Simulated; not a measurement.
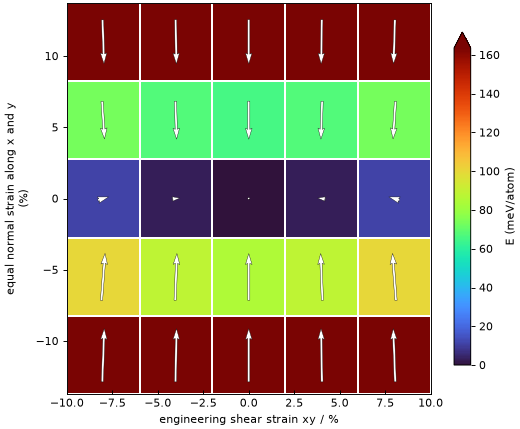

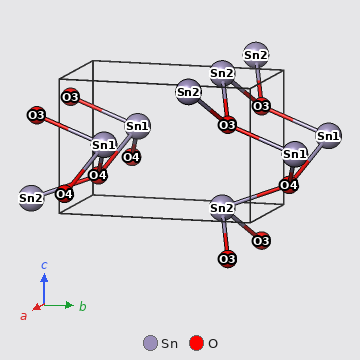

Energy landscape of SnO (Pmn2_1, No. 31; 4 atoms in the cell). 
- The energy is mapped over two homogeneous strains (x along [1 0 0], y along [0 1 0], z along [0 0 1] of the conventional cell).
- First axis: engineering shear strain xy. Second axis: equal normal strain along x and y.
- Nothing is relaxed (fractional coordinates fixed).
- The grid has 5 × 5 points; 15 points were computed and 10 follow by symmetry.
- Points are written as (first, second).
- Energies: meV/atom, counted from the lowest grid point.
- Level of theory: DFT PBE+D3(BJ), scalar-relativistic, plane waves, PAW. Settings: cutoff 520 eV, k-mesh 8×6×8 in the order of the run's cell vectors, gaussian smearing 0.05 eV, no spin polarisation.

The picture shows one coloured cell a grid point, arrows along the force (downhill), their lengths compressed, one colour for all values above the top of the scale. The second picture is the structure at the lowest point

Where are the wells?

Answer. The lowest grid point is at (0 %, 0.0 %). No other kind of well shows on this grid. The highest grid point, (−8 %, −11.0 %), lies 413 meV/atom above the lowest. The gap on the k-mesh is 1.3 eV at the lowest point and runs from 0.7 to 1.4 eV over the map.

Each point was launched as `dft run input.yaml --threads 1 --pin off --max-ram 2048MiB --backend cpu --events-out ev --progress --plain --runs-dir out`. Time for the 15 points that were run: 16 min on 1 thread of Arm Neoverse N1, with other jobs on the host.

PAW datasets: the set soft_1.
